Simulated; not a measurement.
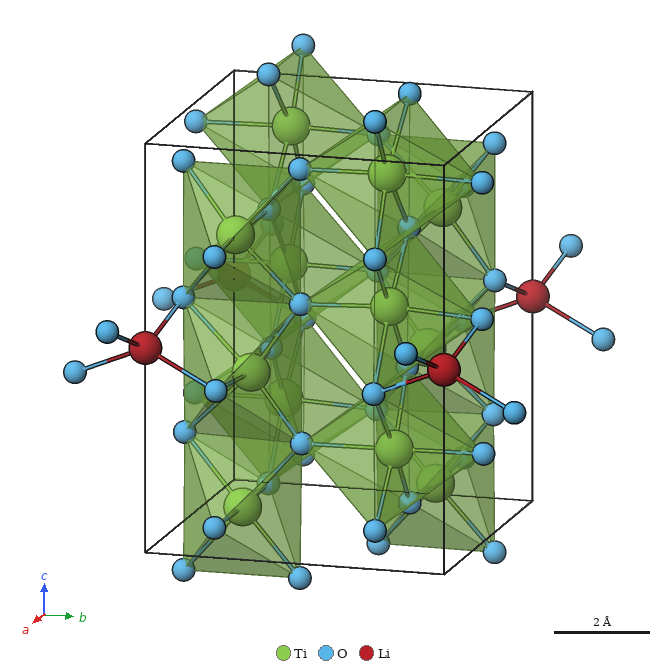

We look at a polyhedral model of the crystal slightly off an axis. Atoms at the boundary of the simulation cell (the box) are drawn once for each face, edge or corner they touch. Some atoms of the next cells are drawn as well.

Cell constants: a = 6.57 Å, b = 6.57 Å, c = 8.89 Å, α = 90.00°, β = 90.00°, γ = 90.00°.

Bond cut-offs: Li–O up to 2.52 Å, O–Ti up to 2.41 Å (cut-off distances).

The composition is LiTi12O24.

Q: To which atoms is each Li bonded?

A: Four O at about 1.8 Å. Some metal-metal contacts may not be counted.

Q: What is Ti bonded to?

A: Each Ti has six O in a distorted octahedral arrangement at about 1.8 to 2.1 Å. Some metal-metal contacts may not be counted.

Q: What extended units do the bonds make?

A: The bonds build a three-dimensional framework.

Q: Describe the polyhedra and their linking.

A: The polyhedra are TiO6 octahedra; they share corners and edges.

Provenance: a structure listed in the Materials Project, repeated into a supercell with a point defect put in. Later steps of the study changed the cell or its atoms. It was run through an electronic-structure code as a DFT input.

The PBE path search behind this (37 atoms in its input) needed 2.8 min of wall time on 4 threads of Arm Neoverse V2, with a peak memory of 1.8 GiB. Launch command: `dft run input.yaml --threads 4 --pin off --max-ram 10240MiB --backend cpu --events-out ev --progress --plain --runs-dir out`. The host was shared, so the time is rough. The program was a development build.
